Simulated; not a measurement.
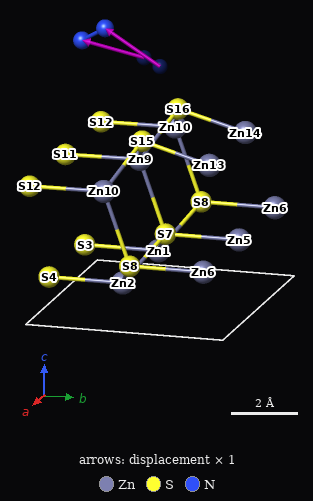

This is a constrained relaxation of a slab of composition Zn4S4N (cut from the P6_3mc phase). The starting structure is drawn faded, the final one solid; purple arrows show the displacements, at their true length.

A ball-and-stick model of the cell of the calculation, outlined in the plane, without the vacuum (origin shifted), seen slightly off an axis.

Case: 1 N2 a cell, flat, over a bridge S-S site. The slab is the (1 0 0) face of ZnS with N2 on it. 8 atoms are held fixed.

Level of theory: DFT PBE+D3(BJ), scalar-relativistic, plane waves, PAW. (plane-wave cutoff 420 eV; k-point mesh 2 × 3 × 1; occupations gaussian; smearing width 0.05 eV; no spin polarisation; dipole correction; atoms relaxed in a fixed cell; force threshold 0.04 eV/Å; at most 100 steps)

Q: What did the optimiser do to the structure, and how much energy did it gain?

A: The energy falls by 1.446 eV per cell of the calculation in 21 accepted moves (27 points after the start). Largest force component: 2.4 eV/Å at the start, 0.029 eV/Å at the end. The line search rejected the trial steps at points 8, 10, 11, 19, 26 of the run, counted from 0. 1 step only repeated the SCF at the same geometry. The forces were under the threshold at step 15, but the run went on from there. The atom that moves furthest is an N atom (2.03 Å at 58° to the normal (+c side)). Largest moves by element: N 2.03 Å, Zn 0.03 Å, S 0.01 Å. The cell stays as it was. Some distances before and after: N–S 2.262 → 3.830 Å, S–Zn 2.383 → 2.373 Å. Cost: 6.9 min on 4 threads of Arm Neoverse V2 (shared host), peak memory 1.8 GiB.

Limits of the set-up: the periodic images lie only 6.2 Å apart, so the values are limited by the cell's size.
